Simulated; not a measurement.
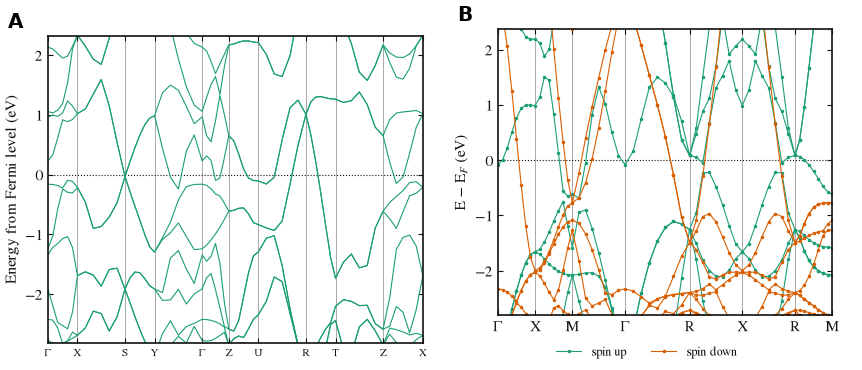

Two computed band structures (energies from the Fermi level, put mid-gap where there is a gap).

Match each plot to its system.
1. CdNi$_{3}$N, space group Pm-3m, 5 atoms in the cell; r2SCAN+U, the program
2. MnSi, space group Pnma, 8 atoms in the cell; r2SCAN+U, no spin polarisation, the program

Answer. A is 2 (MnSi: metal, path Γ–X–S–Y–Γ–Z–U–R–T–Z–X); B is 1 (CdNi$_{3}$N: metal, path Γ–X–M–Γ–R–X–R–M).

Time and hardware: of two timed runs behind this (inputs of 5 to 8 atoms), the shorter took 66 s of wall time and the longer 5.4 min, on one thread (processor not recorded). The program was a development build.
